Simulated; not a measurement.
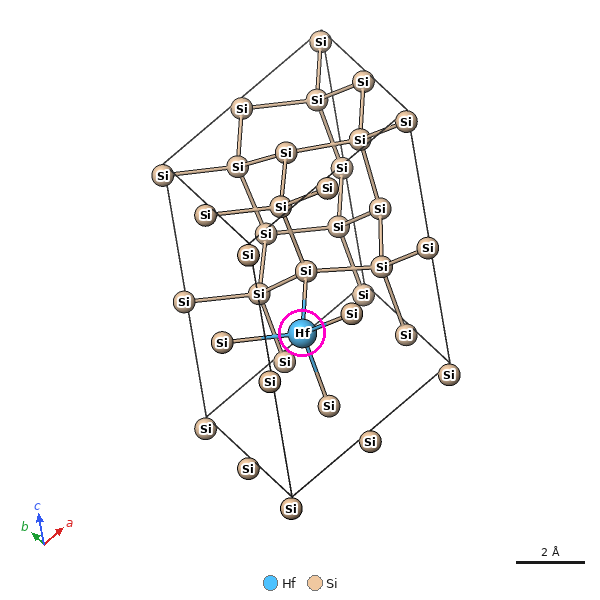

The image is a ball-and-stick drawing of a crystal, viewed slightly off an axis. The edges of the supercell are marked. The host is Si, in a cell of 16 sites, and the cell carries a charge of -1. A ring marks the defect's site.

### Spot the defect.

Hafnium on a silicon site (a substitutional impurity). It is bonded to four Si in a tetrahedral arrangement at about 2.5 Å.

Setup: unnamed code, DFT PBE, scalar-relativistic, plane waves, PAW; a basis cut at 420 eV, k-points on a 4×4×4 grid, Gaussian smearing of 0.01 eV, collinear spins.

### Is there a net spin in the supercell?

No net moment in this solution; with an odd number of electrons that comes from partly filled bands.

The atoms were relaxed in the host's cell with DFT PBE, scalar-relativistic, plane waves, PAW.

Time and hardware: the PBE relaxation behind this (16 atoms in its input) took 27 s of wall time on 4 threads of Intel Xeon 6975P-C (Granite Rapids), with a peak memory of 1 GiB. The machine was shared, so the time is rough. The program was a development build.
